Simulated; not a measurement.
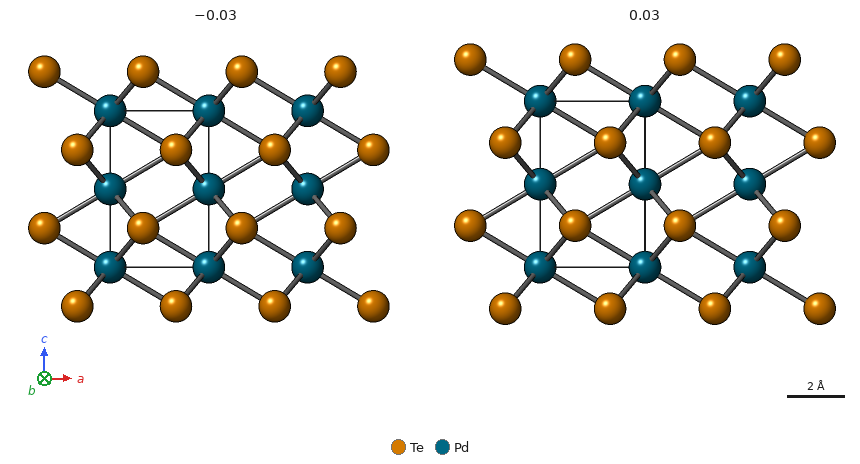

Solid TePd (set up in P6_3/mmc), under equal strain along all axes (cell held, atoms fixed by symmetry), with energies (extrapolated to zero smearing) counted from the relaxed crystal, which is the row at zero. The picture shows the first and the last member. A ball-and-stick model of the cell of the calculation, repeated 2 × 1 × 1 with one cell outlined, seen along the b axis.

Computed with an electronic-structure code: DFT r2SCAN, scalar-relativistic, plane waves, PAW. Set-up: plane-wave cutoff 500 eV; k-point mesh 12 × 12 × 10; occupations gaussian; smearing width 0.1 eV; no spin polarisation.

| strain | energy (meV/atom) | a (Å) | c (Å) |
| --- | --- | --- | --- |
| −0.03 | 65.99 | 4.057 | 5.567 |
| −0.02 | ? | ? | ? |
| −0.01 | 6.85 | 4.140 | 5.682 |
| 0.0 | 0.00 | 4.182 | 5.739 |
| 0.01 | 5.99 | 4.224 | 5.796 |
| 0.02 | 23.32 | 4.266 | 5.854 |
| 0.03 | 50.60 | 4.308 | 5.911 |

> One row is withheld. What does the calculation give there?

A parabola through three neighbouring rows (−0.03, −0.01, 0.0) gives, with Lagrange weights, (0.3333)(65.99) + (1.0000)(6.85) + (−0.3333)(0.00) = 28.84 meV/atom. The calculation gives 28.23 meV/atom (a = 4.099 Å, c = 5.624 Å). The estimate is 0.61 meV/atom too high. From the first member to the last: Pd–Te 2.724 → 2.893 Å.

The whole series:

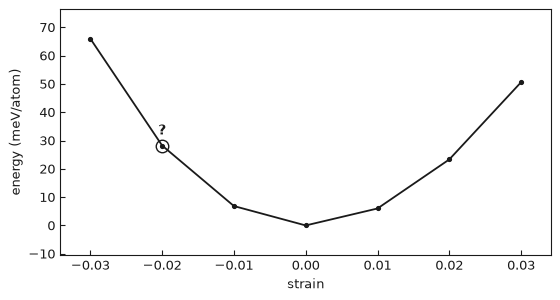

Each member starts from this one structure; whether another phase lies lower wasn't checked.

Run times: 7 of the runs behind this (r2SCAN single point; inputs of 4 atoms) took 46 to 50 s of wall time each (median 48 s), on one thread of Arm Neoverse V1. Launch command: `dft run input.yaml --threads 1 --pin off --max-ram 2560MiB --backend cpu --events-out ev --progress --plain --runs-dir out`. The hosts were shared, and the program was a development build.
